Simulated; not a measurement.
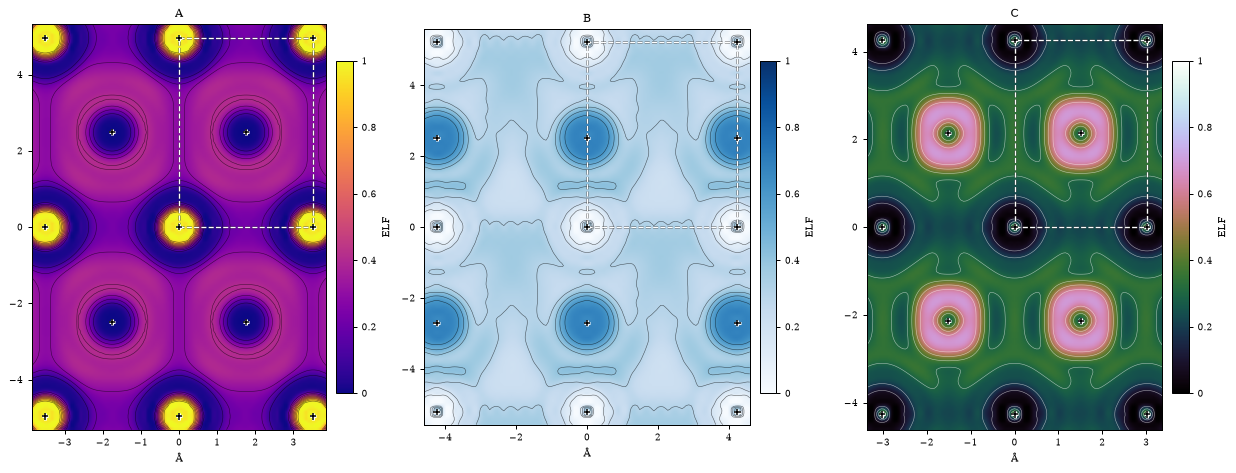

The ELF of 3 systems, each on a plane through atoms (crosses mark nuclei in the plane).

All numbers below come from an electronic-structure code, DFT PBEsol, scalar-relativistic, plane waves, PAW.

System 1: GaIr, the (011̄) plane of the conventional cell. Space group Pm-3m; computed without spin polarisation.

```xyz
2
Lattice="3.0195 0.0000 0.0000 0.0000 3.0195 0.0000 0.0000 0.0000 3.0195" Properties=species:S:1:pos:R:3 pbc="T T T"
Ga    0.0000    0.0000    0.0000
Ir    1.5098    1.5098    1.5098
```

System 2: LiPb, the (110) plane of the conventional cell. Space group Pm-3m; computed without spin polarisation.

System 3: Ga3Pt2, the (010) plane of the conventional cell. Space group P-3m1; computed without spin polarisation.

```cif
data_structure
_symmetry_space_group_name_H-M 'P 1'
_symmetry_Int_Tables_number 1
_cell_length_a 4.2411
_cell_length_b 4.2411
_cell_length_c 5.2233
_cell_angle_alpha 90.000
_cell_angle_beta 90.000
_cell_angle_gamma 120.000
_cell_volume 81.36
loop_
_atom_site_label
_atom_site_type_symbol
_atom_site_fract_x
_atom_site_fract_y
_atom_site_fract_z
_atom_site_occupancy
Ga1 Ga 0.00000 0.00000 0.00000 1
Ga2 Ga 0.33333 0.66667 0.64302 1
Ga3 Ga 0.66667 0.33333 0.35698 1
Pt1 Pt 0.33333 0.66667 0.16292 1
Pt2 Pt 0.66667 0.33333 0.83708 1
```

**Which map belongs to which system?**

Panel A is system 2, LiPb: the plane holds Li and Pb. Li–Pb (3.04 Å): the ELF is about 0.40 at the midpoint. Panel B is system 3, Ga3Pt2: the plane holds Ga and Pt. Ga–Pt (2.51 Å): the ELF is about 0.40 at the midpoint. Panel C is system 1, GaIr: the plane holds Ga and Ir. Ga–Ir (2.61 Å): the ELF is about 0.35 at the midpoint.

Time and hardware: 3 timed runs behind this (PBEsol cell relaxation; inputs of 2 to 5 atoms) took 21 s to 3.7 min of wall time each, on one thread of Arm Neoverse V1. Launch command of the longest: `dft run input.yaml --threads 1 --pin off --max-ram 2560MiB --backend cpu --events-out ev --progress --plain --runs-dir out`. The hosts were shared, so the times are rough. The program was a development build.
